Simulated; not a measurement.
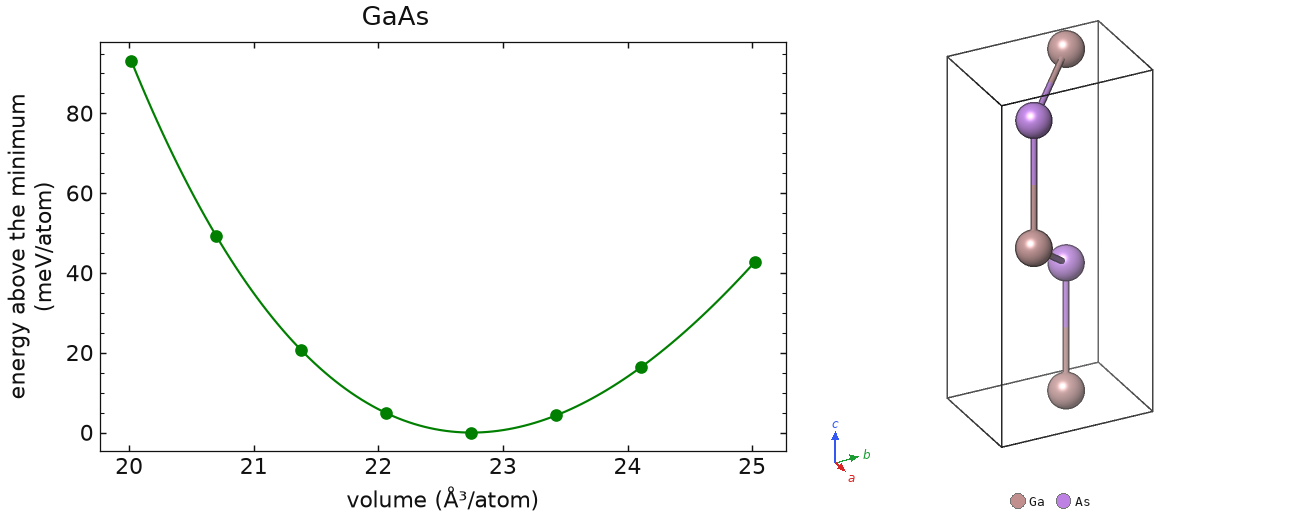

The picture above shows the energy above the minimum against volume for GaAs, space group P6_3mc (No. 186). The conventional cell is drawn beside the plot.

Starting cell:
```cif
data_structure
_symmetry_space_group_name_H-M 'P 1'
_symmetry_Int_Tables_number 1
_cell_length_a 3.9934
_cell_length_b 3.9934
_cell_length_c 6.5882
_cell_angle_alpha 90.000
_cell_angle_beta 90.000
_cell_angle_gamma 120.000
_cell_volume 90.99
loop_
_atom_site_label
_atom_site_type_symbol
_atom_site_fract_x
_atom_site_fract_y
_atom_site_fract_z
_atom_site_occupancy
Ga1 Ga 0.33333 0.66667 0.00009 1
Ga2 Ga 0.66667 0.33333 0.50009 1
As1 As 0.33333 0.66667 0.37391 1
As2 As 0.66667 0.33333 0.87391 1
```

Calculation: third-order Birch-Murnaghan fit to density functional energies at scaled volumes of the given relaxed cell, shape and atoms relaxed at each volume (as far as symmetry leaves them free); energies count from the fitted minimum; plane waves with PAW datasets, Γ-centred k mesh. Level: r2SCAN, no spin polarisation.

- wave cutoff: 500 eV
- k mesh: 12×12×4
- occupations: Gaussian
- smearing width: 0.02 eV

From this curve and the settings, what does the calculation give for the pressure and gap on the k mesh at the same points?

The pressure falls from 12.30 GPa at volume 20.017 Å³/atom to −5.50 GPa at 25.021 Å³/atom, and changes sign near 22.75 Å³/atom. The gap on the k mesh stays open and runs from 1.461 eV at volume 20.017 Å³/atom to 0.237 eV at 25.021 Å³/atom.

```
volume (Å³/atom)  pressure (GPa)  gap on the k mesh (eV)
          20.017           12.30                   1.461
          20.699            8.42                   1.359
          21.382            5.13                   1.263
          22.064            2.35                   1.173
          22.747            0.00                   0.964
          23.429           -1.99                   0.728
          24.111           -3.66                   0.517
          25.021           -5.50                   0.237
```

Note: a crossing between the sampled k points may be missed.

Wall times with 4 atoms in the input, where recorded: r2SCAN fixed-volume relaxation (7 runs), 37 to 98 s each; r2SCAN cell relaxation, 97 s. They ran on one thread of Intel Xeon Platinum 8259CL (Skylake/Cascade Lake) or Intel Xeon Platinum 8581C (Emerald Rapids). Launch command: `dft run input.yaml --threads 1 --pin off --max-ram 2560MiB --backend cpu --events-out ev --progress --plain --runs-dir out`. The times give a sense of scale, and aren't a controlled comparison. The hosts were shared, and the program was a development build.
